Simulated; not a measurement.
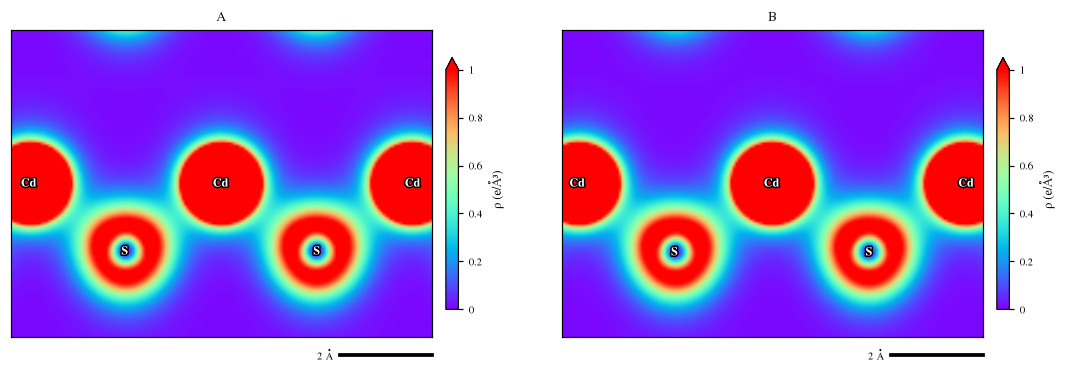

CdS. The valence charge density (pseudo) of two cells that differ in size, on the (101̄) plane of each (indices in the axes of the calculation cell), at one length scale and on one colour scale; one has 26.0 and the other 27.1 Å³ an atom.

Space group F-43m; started from the CdS prototype.

All numbers below come from an electronic-structure code, DFT PBE, scalar-relativistic, plane waves, PAW.

The density is the valence pseudo-density of a PAW calculation; it isn't the true density close to the nuclei.

The larger cell:

```cif
data_structure
_symmetry_space_group_name_H-M 'P 1'
_symmetry_Int_Tables_number 1
_cell_length_a 4.2460
_cell_length_b 4.2460
_cell_length_c 4.2460
_cell_angle_alpha 60.000
_cell_angle_beta 60.000
_cell_angle_gamma 60.000
_cell_volume 54.13
loop_
_atom_site_label
_atom_site_type_symbol
_atom_site_fract_x
_atom_site_fract_y
_atom_site_fract_z
_atom_site_occupancy
Cd1 Cd 0.00000 0.00000 0.00000 1
S1 S 0.75000 0.75000 0.75000 1
```

The smaller cell: a = 4.191 Å, b = 4.191 Å, c = 4.191 Å, α = 60.00°, β = 60.00°, γ = 60.00°.

Which panel shows the smaller cell, and what does the compression change?

Answer. Panel A is the smaller cell, by 4 % in volume. From the larger cell to the smaller, the shortest Cd–S contact goes from 2.60 to 2.57 Å, and the density at its midpoint from 0.37 to 0.39 e/Å³; the pressure goes from −1.9 to 0.0 GPa; the Kohn–Sham gap goes from 0.95 eV to 1.0 eV.

Cost: of two timed runs behind this (PBE single point; inputs of 2 atoms), the shorter took 0.72 s of wall time and the longer 6.9 s, on 2 threads of AMD EPYC 9R45 (Zen 5). Launch command: `dft run input.yaml --threads 2 --pin off --max-ram 2662MiB --backend cpu --events-out ev --progress --plain --runs-dir out`. The hosts were shared, and the program was a development build.
